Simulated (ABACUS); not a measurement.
# Single-point calculation at one volume of an equation of state, with input and output: Ni (part 2 of 2)

Continued. System: Ni (Im-3m, 1 atom in the cell). Method: Kohn-Sham DFT of a periodic cell, PBE, PseudoDojo NC SR 0.4.1 PBE standard, spin-polarised (ABACUS 3.10.1); cutoff 1333.36 eV, 13×13×13 k-mesh, fermi-dirac of 0.05 eV, collinear spins. The structure derives from a Materials Project entry. It belongs to a series of runs on one base structure; here: volume scaled by 0.94.

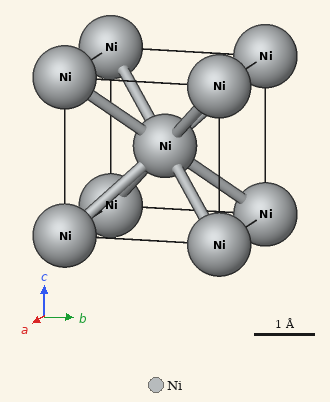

**Figure 1.** The input geometry (ball-and-stick view of the cell 2 times as large as that of the calculation, set on its symmetry axes, seen slightly off an axis).

Log, continued:
```
----------------------------------------------------------
     Energy           Rydberg                 eV
----------------------------------------------------------
 E_KohnSham     -335.5683033935      -4565.6409943438
 E_Harris       -335.6225444082      -4566.3789812097
 E_Fermi        1.5099558406         20.5440031604
----------------------------------------------------------

 PW ALGORITHM --------------- ION=   1  ELEC=   3--------------------------------
          total magnetism (Bohr mag/cell) = 0.563983841866
       absolute magnetism (Bohr mag/cell) = 0.622964655511
                        nelec for spin up = 9.28199192093
                      nelec for spin down = 8.71800807907

 Density error is 0.000311562095566
                          Error Threshold = 8.75821921056e-06
----------------------------------------------------------
     Energy           Rydberg                 eV
----------------------------------------------------------
 E_KohnSham     -335.5682858987      -4565.6407563148
 E_Harris       -335.5685756520      -4565.6446986118
 E_Fermi        1.5100873439         20.5457923542
----------------------------------------------------------

 PW ALGORITHM --------------- ION=   1  ELEC=   4--------------------------------
          total magnetism (Bohr mag/cell) = 0.575517066669
       absolute magnetism (Bohr mag/cell) = 0.63185989736
                        nelec for spin up = 9.28775853333
                      nelec for spin down = 8.71224146667

 Density error is 2.58736279465e-05
                          Error Threshold = 1.73090053092e-06
----------------------------------------------------------
     Energy           Rydberg                 eV
----------------------------------------------------------
 E_KohnSham     -335.5683087786      -4565.6410676118
 E_Harris       -335.5439362062      -4565.3094617528
 E_Fermi        1.5110731642         20.5592051284
----------------------------------------------------------

 PW ALGORITHM --------------- ION=   1  ELEC=   5--------------------------------
          total magnetism (Bohr mag/cell) = 0.574706065948
       absolute magnetism (Bohr mag/cell) = 0.63568995739
                        nelec for spin up = 9.28735303297
                      nelec for spin down = 8.71264696703

 Density error is 7.75247013171e-07
                          Error Threshold = 1.43742377481e-07
----------------------------------------------------------
     Energy           Rydberg                 eV
----------------------------------------------------------
 E_KohnSham     -335.5683130753      -4565.6411260717
 E_Harris       -335.5738990249      -4565.7171268151
 E_Fermi        1.5117259345         20.5680865241
----------------------------------------------------------

 PW ALGORITHM --------------- ION=   1  ELEC=   6--------------------------------
          total magnetism (Bohr mag/cell) = 0.575405960026
       absolute magnetism (Bohr mag/cell) = 0.635670264876
                        nelec for spin up = 9.28770298001
                      nelec for spin down = 8.71229701999

 Density error is 2.1109748899e-07
                          Error Threshold = 4.30692785095e-09
----------------------------------------------------------
     Energy           Rydberg                 eV
----------------------------------------------------------
 E_KohnSham     -335.5683133222      -4565.6411294306
 E_Harris       -335.5680931848      -4565.6381343087
 E_Fermi        1.5116513143         20.5670712633
----------------------------------------------------------

 PW ALGORITHM --------------- ION=   1  ELEC=   7--------------------------------
          total magnetism (Bohr mag/cell) = 0.575567470094
       absolute magnetism (Bohr mag/cell) = 0.635764452452
                        nelec for spin up = 9.28778373505
                      nelec for spin down = 8.71221626495

 Density error is 2.35597941115e-08
                          Error Threshold = 1.17276382772e-09
----------------------------------------------------------
     Energy           Rydberg                 eV
----------------------------------------------------------
 E_KohnSham     -335.5683133652      -4565.6411300157
 E_Harris       -335.5696662046      -4565.6595363403
 E_Fermi        1.5116503842         20.5670586085
----------------------------------------------------------

 PW ALGORITHM --------------- ION=   1  ELEC=   8--------------------------------
          total magnetism (Bohr mag/cell) = 0.575477420596
       absolute magnetism (Bohr mag/cell) = 0.635797474176
                        nelec for spin up = 9.2877387103
                      nelec for spin down = 8.7122612897

 Density error is 1.99904426643e-09
                          Error Threshold = 1.30887745064e-10
----------------------------------------------------------
     Energy           Rydberg                 eV
----------------------------------------------------------
 E_KohnSham     -335.5683133693      -4565.6411300720
 E_KS(sigma->0) -335.5678056304      -4565.6342219295
 E_Harris       -335.5685836842      -4565.6448078947
 E_band         -17.7217345440       -241.1165682419
 E_one_elec     -151.7248290051      -2064.3222025448
 E_Hartree      89.2434497350        1214.2194255727
 E_xc           -42.9223148615       -583.9880534664
 E_Ewald        -230.1636037599      -3131.5364833486
 E_entropy(-TS) -0.0010154779        -0.0138162850
 E_descf        0.0000000000         0.0000000000
 E_exx          0.0000000000         0.0000000000
 E_Fermi        1.5116260200         20.5667271165
----------------------------------------------------------

 charge density convergence is achieved
 final etot is -4565.6411301 eV
 EFERMI = 20.566727116 eV

 STATE ENERGY(eV) AND OCCUPATIONS    NSPIN == 2
SPIN UP :
 1/21 kpoint (Cartesian) = 0.0000 0.0000 0.0000 (1061 pws)
       1       -82.9671    0.000455166
       2       -43.1982    0.000455166
       3       -43.1982    0.000455166
       4       -43.1982    0.000455166
       5        11.0123    0.000455166
       6        17.9968    0.000455166
       7        17.9968    0.000455166
       8        17.9968    0.000455166
       9        19.6104    0.000455166
      10        19.6104    0.000455166
      11        47.8053        0.00000
      12        47.8053        0.00000
      13        47.8053        0.00000
      14        53.1305        0.00000

 2/21 kpoint (Cartesian) = 0.028375 -0.028375 0.0000 (1085 pws)
       1       -82.9640     0.00546199
       2       -43.2162     0.00546199
       3       -43.2043     0.00546199
       4       -43.1982     0.00546199
       5        11.2735     0.00546199
       6        17.9329     0.00546199
       7        17.9913     0.00546199
       8        18.1229     0.00546199
       9        19.5460     0.00546199
      10        19.6155     0.00546199
      11        45.9483        0.00000
      12        47.3458        0.00000
      13        47.5122        0.00000
      14        52.0586        0.00000

 3/21 kpoint (Cartesian) = 0.056750 -0.056750 0.0000 (1099 pws)
       1       -82.9553     0.00546199
       2       -43.2657     0.00546199
       3       -43.2212     0.00546199
       4       -43.1980     0.00546199
       5        12.0310     0.00546199
       6        17.7582     0.00546199
       7        17.9539     0.00546199
       8        18.4826     0.00546199
       9        19.4169     0.00546199
      10        19.6327     0.00546199
      11        42.2426        0.00000
      12        45.8393        0.00000
      13        46.9027        0.00000
      14        49.1956        0.00000

 4/21 kpoint (Cartesian) = 0.085125 -0.085125 0.0000 (1097 pws)
       1       -82.9430     0.00546199
       2       -43.3351     0.00546199
       3       -43.2450     0.00546199
       4       -43.1977     0.00546199
       5        13.1814     0.00546199
       6        17.5179     0.00546199
       7        17.8937     0.00546199
       8        19.0192     0.00546199
       9        19.3523     0.00546199
      10        19.6652     0.00546199
      11        38.1558        0.00000
      12        43.9523        0.00000
      13        46.3088        0.00000
      14        46.6218        0.00000

 5/21 kpoint (Cartesian) = 0.11350 -0.11350 0.0000 (1090 pws)
       1       -82.9300     0.00546199
       2       -43.4083     0.00546199
       3       -43.2702     0.00546199
       4       -43.1975     0.00546199
       5        14.4270     0.00546199
       6        17.2700     0.00546199
       7        18.0718     0.00546199
       8        19.3952     0.00546199
       9        19.6337     0.00546199
      10        19.7106     0.00546199
      11        34.1830        0.00000
      12        42.2932        0.00000
      13        44.4599        0.00000
      14        45.8526        0.00000

 6/21 kpoint (Cartesian) = 0.14188 -0.14188 0.0000 (1090 pws)
       1       -82.9192     0.00546199
       2       -43.4686     0.00546199
       3       -43.2910     0.00546199
       4       -43.1973     0.00546199
       5        15.1877     0.00546199
       6        17.0699     0.00546199
       7        19.0051     0.00546199
       8        19.5017     0.00546199
       9        19.7571     0.00546199
      10        20.1859     0.00545931
      11        30.6373        0.00000
      12        41.0972        0.00000
      13        42.8668        0.00000
      14        45.5551        0.00000

[... levels at 36 further k points ...]

------------------------------------------------------------------------------------------
 TOTAL-FORCE (eV/Angstrom)
------------------------------------------------------------------------------------------
                       Ni1         0.0000000000         0.0000000000         0.0000000000
------------------------------------------------------------------------------------------

----------------------------------------------------------------
 TOTAL-STRESS (KBAR)
----------------------------------------------------------------
       242.9385722186        -0.0000000000        -0.0000000000
        -0.0000000000       242.9385722186         0.0000000000
         0.0000000000         0.0000000000       242.9385722186
----------------------------------------------------------------
 TOTAL-PRESSURE: 242.938572 KBAR

 --------------------------------------------
 !FINAL_ETOT_IS -4565.6411300720483268 eV
 --------------------------------------------
```

This output came from the following input.

Input:
```
INPUT_PARAMETERS
suffix              Ni
calculation         scf
basis_type          pw
pseudo_dir          ./
symmetry            1
dft_functional      pbe
ecutwfc             98
pseudo_rcut         10
nspin               2
nbands              14
ks_solver           dav
smearing_method     fd
smearing_sigma      0.00367493
scf_thr             1e-08
scf_nmax            100
mixing_type         broyden
mixing_beta         0.4
cal_force           1
cal_stress          1
kpar                4
```

File STRU:
```
ATOMIC_SPECIES
Ni 58.6934 Ni.upf

LATTICE_CONSTANT
1.8897261246

LATTICE_VECTORS
-1.3554684528 1.3554684528 1.3554684528
1.3554684528 -1.3554684528 1.3554684528
1.3554684528 1.3554684528 -1.3554684528

ATOMIC_POSITIONS
Direct

Ni
0.0
1
0.0000000000 0.0000000000 0.0000000000 1 1 1 mag 1
```

File KPT:
```
K_POINTS
0
Gamma
13 13 13 0 0 0
```

Run as:
```bash
OMP_NUM_THREADS=1 mpirun -np 4 abacus > log
```

Key numbers:

| quantity | value |
| --- | --- |
| outcome | converged |
| space group (tolerance 0.01 Å) | Im-3m (229) |
| electrons treated | 18 |
| free energy | −4565.6411 eV |
| Fermi energy | 20.567 eV |
| gap on the k-point mesh | none (metallic) |
| net moment of the cell | 0.58 μB |
| integrated absolute moment | 0.64 μB |
| pressure | 24.29 GPa |
| largest force (length of the vector) | under 0.001 eV/Å |
| hardware | 4 threads of Intel Xeon @ 2.50GHz (Skylake/Cascade Lake), 64 GiB of memory available, shared host |

Notes:

The cell is under a pressure of 24 GPa at this level, so it is not at its equilibrium volume.
